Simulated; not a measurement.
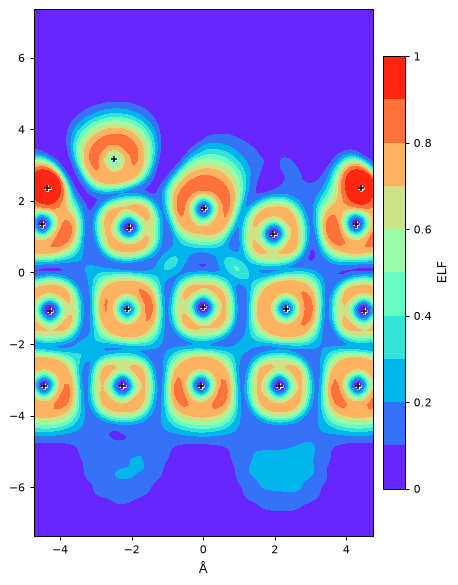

The electron localisation function on a plane through atoms (crosses mark nuclei in the plane).

Theory: DFT PBE+D3(BJ), scalar-relativistic, plane waves, PAW.

Candidates:
A. Te2W, a = 3.51 Å, b = 3.51 Å, c = 17.35 Å, α = 90.00°, β = 90.00°, γ = 120.00°. Space group P-6m2; a cell that goes back to a database of computed crystals (as listed there, or changed since), not necessarily the ambient phase.
B. Ta12HN12F (slab), a = 6.20 Å, b = 6.20 Å, c = 22.39 Å, α = 90.00°, β = 90.00°, γ = 90.00°. Relaxed with some atoms or directions held in place (force components of up to 1.8 eV/Å remain).

### Which system is this?

Candidate B: Ta12HN12F on the (110) plane of the calculation cell, a cut from vacuum to vacuum, which holds Ta, N, F and H. N–H (1.04 Å): the ELF climbs to about 1 towards the hydrogen, as it does in any bond to H: an ordinary covalent bond to hydrogen. Ta–F (1.96 Å): the ELF peaks at about 0.80 in the valence shell of F, 0.6 Å from its nucleus, and drops to about 0.20 between the two atoms; no localised pair shows between them.

Wall times: PBE+D3(BJ) cell relaxation (3 atoms), 69 s on one thread of Intel Xeon Platinum 8375C (Ice Lake); PBE+D3(BJ) relaxation (26 atoms), 8.4 min on 4 threads of Intel Xeon Platinum 8559C (Emerald Rapids). This isn't a like-for-like benchmark. The hosts were shared, and the program was a development build.
